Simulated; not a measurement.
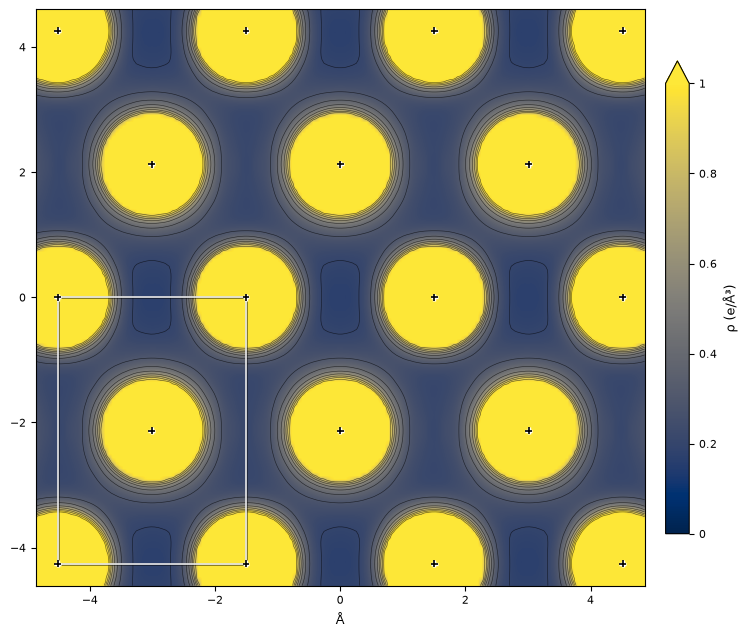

The valence electron density on a plane through atoms (crosses mark nuclei in the plane).

Computed with DFT PBE, scalar-relativistic, plane waves, PAW.

Candidates:
A. TiNi, a = 3.01 Å, b = 3.01 Å, c = 3.01 Å, α = 90.00°, β = 90.00°, γ = 90.00°. Space group Pm-3m; started from the TiNi prototype; spin-polarised.
B. ZrS, a = 3.70 Å, b = 3.70 Å, c = 5.23 Å, α = 90.00°, β = 90.00°, γ = 90.00°. Space group I4mm; started from the rocksalt prototype; changed on purpose from its base cell (atom 1 (Zr) moved 0.05 A along x).

### Which system is this?

Candidate A: TiNi on the (101) plane of the conventional cell, which holds Ti and Ni. Ti–Ni (2.61 Å): the density is about 0.27 e/Å³ at the midpoint.

Cost: of two timed runs behind this (inputs of 2 atoms), the shorter took 3.8 s of wall time and the longer 9.8 s, on 4 threads of Arm Neoverse V1. Of these: PBE single point, 3.8 s. The hosts were shared, so the times are rough. The program was a development build.
